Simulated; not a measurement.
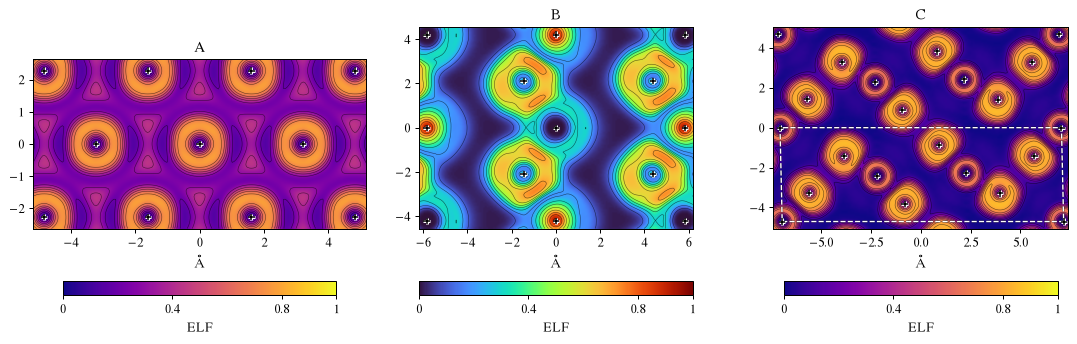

The ELF of 3 systems, each on a plane through atoms (crosses mark nuclei in the plane).

These are results of Kohn-Sham DFT of a periodic cell, PBEsol, built-in PAW, not measurements.

System 1: Nb, the (110) plane of the conventional cell. Space group Im-3m; computed pressure about 10 GPa in this cell.

System 2: TiO$_{2}$, the (010) plane of the conventional cell. Space group C2/m; a cell that goes back to a database of computed crystals (as listed there, or changed since), not necessarily the ambient phase.

```cif
data_structure
_symmetry_space_group_name_H-M 'P 1'
_symmetry_Int_Tables_number 1
_cell_length_a 14.1158
_cell_length_b 2.9481
_cell_length_c 4.7084
_cell_angle_alpha 90.000
_cell_angle_beta 91.332
_cell_angle_gamma 90.000
_cell_volume 195.88
loop_
_atom_site_label
_atom_site_type_symbol
_atom_site_fract_x
_atom_site_fract_y
_atom_site_fract_z
_atom_site_occupancy
Ti1 Ti 0.50000 0.50000 0.50000 1
Ti2 Ti 0.00000 0.00000 0.50000 1
Ti3 Ti 0.65834 0.99981 0.01431 1
Ti4 Ti 0.15834 0.49981 0.01431 1
Ti5 Ti 0.34166 0.99982 0.98569 1
Ti6 Ti 0.84166 0.49982 0.98569 1
O1 O 0.56354 0.99980 0.31234 1
O2 O 0.06354 0.49980 0.31234 1
O3 O 0.22442 0.99979 0.20094 1
O4 O 0.72442 0.49979 0.20094 1
O5 O 0.90184 0.99979 0.19596 1
O6 O 0.40184 0.49979 0.19596 1
O7 O 0.09816 0.99979 0.80404 1
O8 O 0.59816 0.49979 0.80404 1
O9 O 0.77558 0.99979 0.79906 1
O10 O 0.27558 0.49979 0.79906 1
O11 O 0.43646 0.99980 0.68766 1
O12 O 0.93646 0.49980 0.68766 1
```

System 3: CdSnAs$_{2}$, the (11̄0) plane of the conventional cell. Space group I-42d; a cell that goes back to a database of computed crystals (as listed there, or changed since), not necessarily the ambient phase; computed pressure about 5 GPa in this cell.

```cif
data_structure
_symmetry_space_group_name_H-M 'P 1'
_symmetry_Int_Tables_number 1
_cell_length_a 5.9536
_cell_length_b 5.9536
_cell_length_c 11.6889
_cell_angle_alpha 90.000
_cell_angle_beta 90.000
_cell_angle_gamma 90.000
_cell_volume 414.32
loop_
_atom_site_label
_atom_site_type_symbol
_atom_site_fract_x
_atom_site_fract_y
_atom_site_fract_z
_atom_site_occupancy
Sn1 Sn 0.00000 0.00000 0.50000 1
Sn2 Sn 0.50000 0.50000 0.00000 1
Sn3 Sn 0.50000 0.00000 0.25000 1
Sn4 Sn 0.00000 0.50000 0.75000 1
Cd1 Cd 0.00000 0.50000 0.25000 1
Cd2 Cd 0.50000 0.00000 0.75000 1
Cd3 Cd 0.00000 0.00000 0.00000 1
Cd4 Cd 0.50000 0.50000 0.50000 1
As1 As 0.24944 0.75000 0.12500 1
As2 As 0.74944 0.25000 0.62500 1
As3 As 0.25000 0.24944 0.87500 1
As4 As 0.75000 0.74944 0.37500 1
As5 As 0.75056 0.25000 0.12500 1
As6 As 0.25056 0.75000 0.62500 1
As7 As 0.25000 0.25056 0.37500 1
As8 As 0.75000 0.75056 0.87500 1
```

### Which map belongs to which system?

Panel A is system 1, Nb: the plane holds Nb. Nb–Nb (2.79 Å): the ELF is about 0.25 at the midpoint: no shared electron pair shows on this line. Panel B is system 3, CdSnAs$_{2}$: the plane holds Sn, Cd and As. Cd–As (2.56 Å): the ELF is about 0.40 at the midpoint. Panel C is system 2, TiO$_{2}$: the plane holds Ti and O. Ti–O (1.97 Å): the ELF peaks at about 0.85 in the valence shell of O, 0.6 Å from its nucleus, and is about 0.20 at the midpoint: no localised pair shows between them.

Run times: 3 timed runs behind this (PBEsol cell relaxation) needed 3.8 s to 2.1 min of wall time each, on 2 to 4 threads of various Arm Neoverse processors. Launch command of the longest: `dft run input.yaml --threads 4 --pin off --max-ram 11264MiB --backend cpu --events-out ev --progress --plain --runs-dir out`. The hosts were shared with other jobs. The program was a development build.
